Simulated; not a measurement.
# Al₈BN₈ (cell charge +1, with a compensating background) (cell with a defect): what the fields show

Input

```
crystal:
  lattice:
    - [0.0, 4.4031742015, -4.4031742015]
    - [4.4031742015, 4.4031742015, 0.0]
    - [4.4031742015, 0.0, -4.4031742015]
  atoms:
    - { symbol: Al, position: [0.0043339746, -0.0014446582, 0.4985553418] }
    - { symbol: Al, position: [0.0041545185, 0.5041545185, 0.4875364444] }
    - { symbol: Al, position: [0.4985553418, -0.0014446582, 0.4985553418] }
    - { symbol: Al, position: [0.4985553418, 0.5043339746, 0.4985553418] }
    - { symbol: Al, position: [0.0041545185, -0.0124635556, 1.0041545185] }
    - { symbol: Al, position: [0.0041545185, 0.5041545185, 1.0041545185] }
    - { symbol: Al, position: [0.4985553418, -0.0014446582, 1.0043339746] }
    - { symbol: Al, position: [0.4875364444, 0.5041545185, 1.0041545185] }
    - { symbol: "N", position: [0.1301249422, 0.1198750578, 0.1301249422] }
    - { symbol: "N", position: [0.125, 0.625, 0.125] }
    - { symbol: "N", position: [0.6198750578, 0.1198750578, 0.1301249422] }
    - { symbol: "N", position: [0.6198750578, 0.6301249422, 0.1301249422] }
    - { symbol: "N", position: [0.1301249422, 0.1198750578, 0.6198750578] }
    - { symbol: "N", position: [0.1301249422, 0.6301249422, 0.6198750578] }
    - { symbol: "N", position: [0.625, 0.125, 0.625] }
    - { symbol: "N", position: [0.6198750578, 0.6301249422, 0.6198750578] }
    - { symbol: B, position: [0.875, 0.375, 0.875] }
  host:
    lattice:
      - [0.0, 2.2015871008, 2.2015871008]
      - [2.2015871008, 0.0, 2.2015871008]
      - [2.2015871008, 2.2015871008, 0.0]
    atoms:
      - { symbol: Al, position: [0.0, 0.0, 0.0] }
      - { symbol: "N", position: [0.75, 0.75, 0.75] }
total_charge: 1
basis:
  ecutwfc: 420
  xc_grid: 2
kpoints:
  mp_grid: { grid: [2, 2, 2], shift: [0.0, 0.0, 0.0] }
hamiltonian:
  xc: pbe
scf:
  occupations: { method: gaussian, width: 0.01 }
output:
  forces: true
  stress: false
  eigenvalues: true
  charged_corrections:
    defect_position: [0.875, 0.375, 0.875]
    epsilon: [[8.6591, 0.0, 0.0], [0.0, 8.6591, 0.0], [0.0, 0.0, 8.6591]]
  write_density: true
  write_potential: true
  elf: true
  volumetric_format: npy
relax:
  adjacent_minimum: "off"
  f_tol: 0.025
  max_steps: 45
```

Run with:

```sh
dft run input.yaml --threads 4 --pin off --max-ram 8192MiB --backend cpu --events-out ev --progress --plain --runs-dir out
```

The fields are those of the relaxed geometry.

Theory: DFT PBE, scalar-relativistic, plane waves, PAW.

The density is the valence pseudo-density of a PAW calculation; it isn't the true density close to the nuclei.

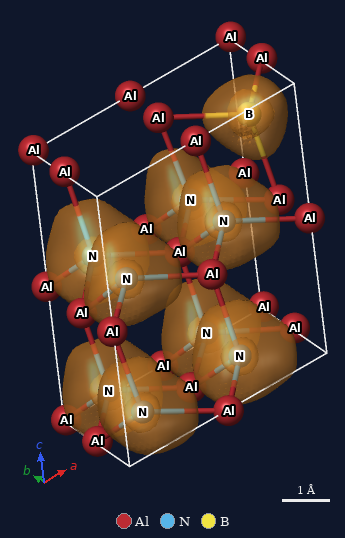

Figure 1. Isosurface of the electron localisation function at 0.65 (orange), seen slightly off an axis. Core shells and regions of very low density are left out. Sticks mark near contacts.

What do the ELF domains correspond to?

The surface consists of one region on B in which the atom's valence shell and bonds are merged and eight regions on N in which the atom's valence shell and bonds are merged, counted in one cell of 17 atoms. Regions shared between cells count once.


Al–N (1.81 Å): the ELF peaks at about 0.90 in the valence shell of N, 0.7 Å from its nucleus, and is about 0.90 at the midpoint. Al–B (2.00 Å): the ELF peaks at about 0.85 in the valence shell of B, 0.7 Å from its nucleus, and is about 0.70 at the midpoint.

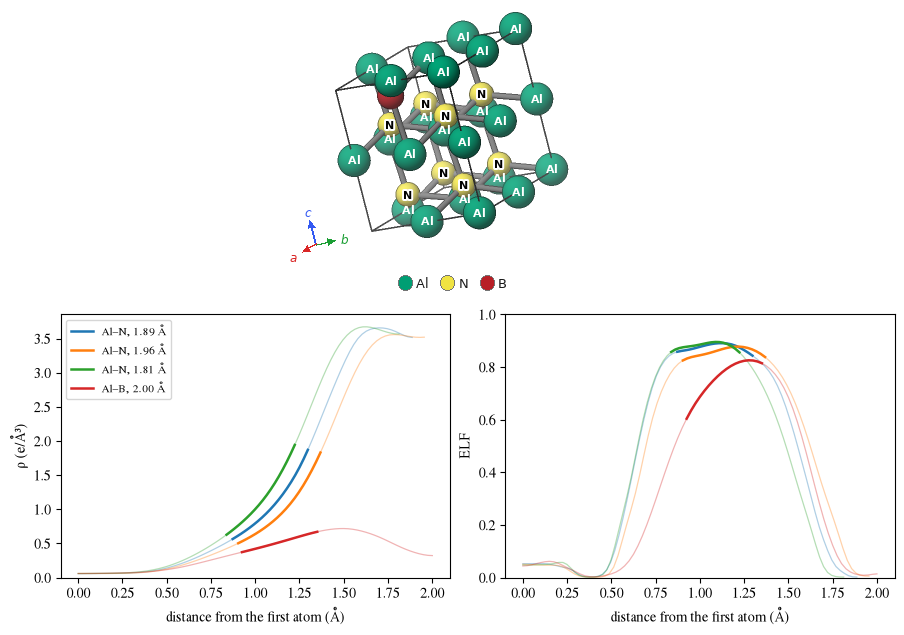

Figure 2. Valence electron density and electron localisation function along straight lines between neighbouring atoms. Thin, pale parts lie inside the atomic spheres. The structure is drawn too.

What can be read from the curves?

Al–N (1.89 Å): the density is about 0.68 e/Å³ at the midpoint; the ELF peaks at about 0.90 in the valence shell of N, 0.8 Å from its nucleus, and is about 0.85 at the midpoint.
Al–N (1.96 Å): ρ is about 0.6 e/Å³ halfway; the ELF peaks at about 0.90 in the valence shell of N, 0.7 Å from its nucleus, and is about 0.85 at the midpoint.
Al–N (1.81 Å): the density is about 0.77 e/Å³ at the midpoint; the ELF peaks at about 0.90 in the valence shell of N, 0.7 Å from its nucleus, and is about 0.90 at the midpoint.
Al–B (2.00 Å): ρ at the midpoint is about 0.42 e/Å³; the ELF peaks at about 0.85 in the valence shell of B, 0.7 Å from its nucleus, and is about 0.70 at the midpoint.

Metal or insulator at this level of theory?

It is gapped, with a Kohn–Sham gap of 0.32 eV at the computed k-points (the band edges may lie off the mesh, which would make the gap smaller).

Cost: the PBE relaxation behind this (17 atoms in its input) took 2.2 s (wall time) on 4 threads of Arm Neoverse V2, with a peak memory of 0.44 GiB. The machine was shared, and the program was a development build.
